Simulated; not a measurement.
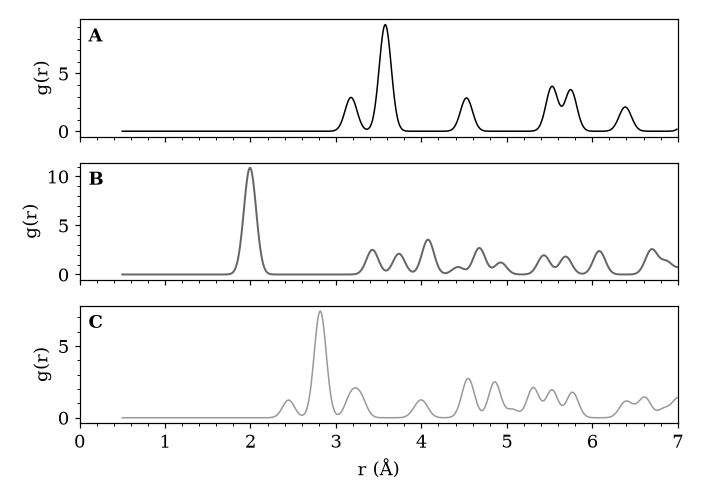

Element-resolved g(r), computed from the atomic positions of IrO2, each distance broadened by a Gaussian of σ = 0.07 Å. Basis of the simulation: the geometry relaxed with the program, DFT PBE, scalar-relativistic, plane waves, PAW.

```
Ir O
1.0
     4.52883    0.00000    0.00000
     0.00000    4.52883    0.00000
     0.00000    0.00000    3.17986
Ir O
2 4
Direct
  0.50000 0.50000 0.50000
  0.00000 0.00000 0.00000
  0.69158 0.69158 0.00000
  0.80842 0.19158 0.50000
  0.30842 0.30842 0.00000
  0.19158 0.80842 0.50000
```

Question: Which pair of elements belongs to which panel?

Answer: panel A is Ir–Ir (first distance 3.18 Å); panel B is Ir–O (first distance 1.98 Å); panel C is O–O (first distance 2.45 Å).

Question: Give the first two coordination shells of each pair (distances closer than 0.12 Å counted as one shell; neighbours averaged over all atoms of the first element).

Answer:
```
 pair  first shell (Å)  neighbours in it  second shell (Å)  neighbours in the second
Ir–Ir             3.18       2 Ir per Ir              3.58                         8
 Ir–O        1.98–2.01        6 O per Ir              3.43                         4
  O–O             2.45         1 O per O              2.82                         8
```

Timing: a run of the PBE cell relaxation behind this (6 atoms in its input) took 73 s (wall time) on one thread of Arm Neoverse V2, with a peak memory of 0.45 GiB. Command: `dft run input.yaml --threads 1 --pin off --max-ram 2560MiB --backend cpu --events-out ev --progress --plain --runs-dir out`. The host was shared with other jobs. The program was a development build.
